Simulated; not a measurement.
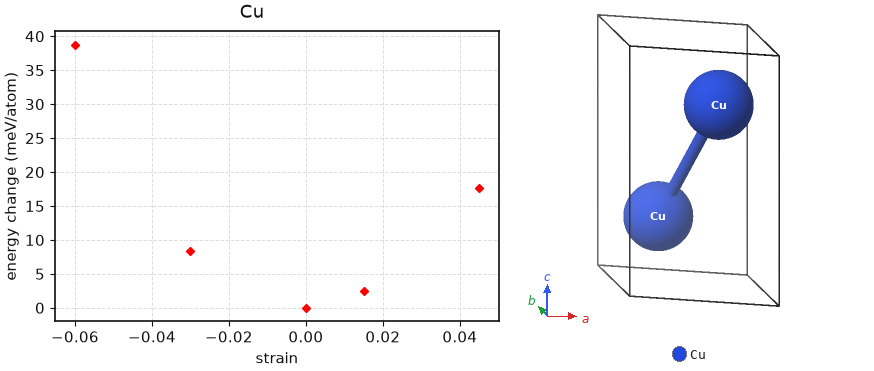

The picture above shows the energy change against strain for Cu, space group P6_3/mmc (No. 194). The cell is drawn beside the plot.

The given structure:
```
CELL_PARAMETERS angstrom
2.53410 0.00000 0.00000
-1.26705 2.19459 0.00000
0.00000 0.00000 4.11257
ATOMIC_POSITIONS crystal
Cu 0.33333 0.66667 0.25000
Cu 0.66667 0.33333 0.75000
```

Method: homogeneous strain of a crystal along one Voigt pattern with engineering shear, fractional coordinates fixed, by plane-wave density functional theory with PAW datasets, free energies less that of the undisturbed cell, pressure positive in compression; scalar-relativistic. Level: r2SCAN, no spin polarisation.

```json
{"setting": "wave cutoff", "value": "500 eV"}
{"setting": "k mesh", "value": "24×24×12"}
{"setting": "occupations", "value": "Gaussian"}
{"setting": "smearing width", "value": "0.15 eV"}
{"setting": "k shift", "value": "(0, 0, 0) (mesh steps)"}
{"setting": "start", "value": "as given"}
{"setting": "strain pattern", "value": "(1, 0, 0, 0, 0, 0) (xx yy zz yz xz xy with engineering shear)"}
```

From this curve and the settings, what does the calculation give for the tensile stress summed over the strain pattern and pressure at the same points?

The tensile stress summed over the strain pattern rises from −20.5 GPa at strain −0.060 to 9.7 GPa at 0.045, and changes sign near −0.001. The pressure falls from 12.6 GPa at strain −0.060 to −5.9 GPa at 0.045, and changes sign near 0.001.

```tsv
strain	tensile stress summed over the strain pattern (GPa)	pressure (GPa)
-0.060	-20.5	12.6
-0.030	-8.6	5.7
0.000	0.4	0.2
0.015	4.1	-2.1
0.045	9.7	-5.9
```

Note: reference crystal is not relaxed.

Timing: 5 of the runs behind this (r2SCAN single point; inputs of 2 atoms) needed 33 s to 2.1 min of wall time each (median 2 min), on one thread of Intel Xeon Platinum 8259CL (Skylake/Cascade Lake) or Intel Xeon at 2.5 GHz (Skylake/Cascade Lake). Launch command: `dft run input.yaml --threads 1 --pin off --max-ram 2560MiB --backend cpu --events-out ev --progress --plain --runs-dir out`. The hosts were shared, so the times are rough. The program was a development build.
